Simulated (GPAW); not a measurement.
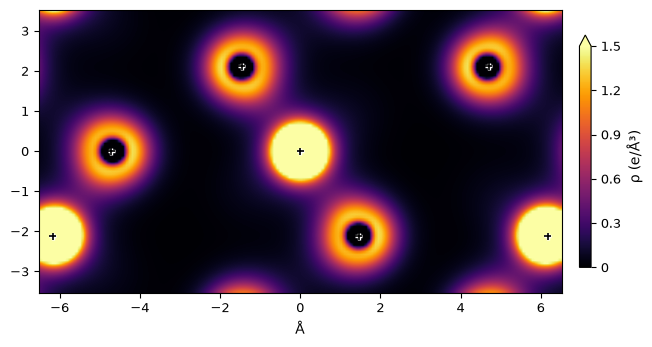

The valence pseudo-density on a plane through atoms (crosses mark nuclei in the plane).

Level of theory: Kohn-Sham DFT of a periodic cell, PBEsol, PAW data sets made by gpaw-setup for the functional in GPAW 26.7.0.

Candidates:
A. WO₃, a = 3.81 Å, b = 3.81 Å, c = 3.81 Å, α = 90.00°, β = 90.00°, γ = 90.00°. Space group Pm-3m; a structure from a database of computed crystals, not necessarily the ambient phase.
B. SnS₂, a = 3.68 Å, b = 3.68 Å, c = 12.34 Å, α = 90.00°, β = 90.00°, γ = 120.00°. Space group P6₃mc; a structure from a database of computed crystals, not necessarily the ambient phase.
C. BaFeO₃, a = 4.02 Å, b = 4.02 Å, c = 4.02 Å, α = 90.00°, β = 90.00°, γ = 90.00°. Space group Pm-3m; computed pressure about −10 GPa in this cell; spin-polarised.

**Which system is this?**

Candidate B: SnS₂ on the (110) plane of the conventional cell, which holds Sn and S. Sn–S (2.58 Å): ρ at the midpoint is about 0.45 e/Å³.

Time and hardware: 3 timed runs behind this (PBEsol single point; inputs of 4 to 6 atoms) took 17 to 85 s of wall time each, on one thread of various AMD EPYC and Intel Xeon processors. The hosts were shared with other jobs.
